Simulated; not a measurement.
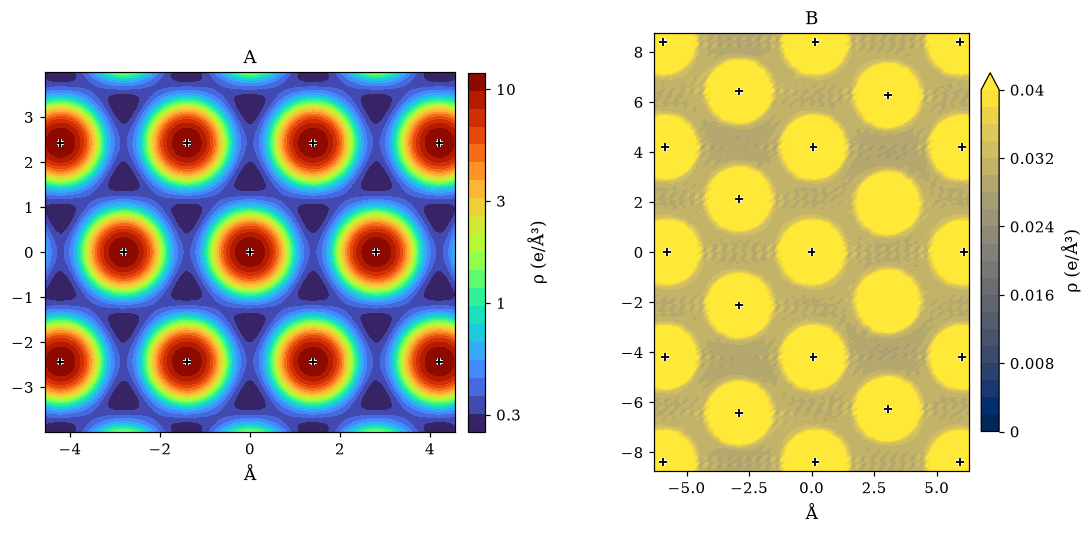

The valence pseudo-density of 2 systems, each on a plane through atoms (crosses mark nuclei in the plane).

Computed with DFT PBE, scalar-relativistic, plane waves, PAW.

System 1: Pt, the (010) plane of the calculation cell. Space group Fm-3m; a cell that goes back to a database of computed crystals (as listed there, or changed since), not necessarily the ambient phase.

```
CELL_PARAMETERS angstrom
0.00000 5.95535 5.95535
5.95535 0.00000 5.95535
5.95535 5.95535 0.00000
ATOMIC_POSITIONS crystal
Pt 0.00000 0.00000 0.00000
Pt 0.00000 0.00000 0.33333
Pt 0.00000 0.00000 0.66667
Pt 0.00000 0.33333 0.00000
Pt 0.00000 0.33333 0.33333
Pt 0.00000 0.33333 0.66667
Pt 0.00000 0.66667 0.00000
Pt 0.00000 0.66667 0.33333
Pt 0.00000 0.66667 0.66667
Pt 0.33333 0.00000 0.00000
Pt 0.33333 0.00000 0.33333
Pt 0.33333 0.00000 0.66667
Pt 0.33333 0.33333 0.00000
Pt 0.33333 0.33333 0.33333
Pt 0.33333 0.33333 0.66667
Pt 0.33333 0.66667 0.00000
Pt 0.33333 0.66667 0.33333
Pt 0.33333 0.66667 0.66667
Pt 0.66667 0.00000 0.00000
Pt 0.66667 0.00000 0.33333
Pt 0.66667 0.00000 0.66667
Pt 0.66667 0.33333 0.00000
Pt 0.66667 0.33333 0.33333
Pt 0.66667 0.33333 0.66667
Pt 0.66667 0.66667 0.00000
Pt 0.66667 0.66667 0.33333
Pt 0.66667 0.66667 0.66667
```

System 2: Na (cell with a defect), the (11̄0) plane of the calculation cell. Computed without spin polarisation.

Question: Which map belongs to which system?

Answer: Panel A is system 1, Pt: the plane holds Pt. Pt–Pt (2.81 Å): ρ is about 0.35 e/Å³ halfway. Panel B is system 2, Na: the plane holds Na. Na–Na (3.60 Å): the density is about 0.03 e/Å³ at the midpoint.

Wall times: PBE single point (27 atoms), 38 s; PBE relaxation (31 atoms), 2.5 min. They ran on 4 threads of AMD EPYC (Zen 3). Launch command: `dft run input.yaml --threads 4 --pin off --max-ram 8192MiB --backend cpu --events-out ev --progress --plain --runs-dir out`. Each time covers all that its run computed. The hosts were shared, so the times are rough. The program was a development build.
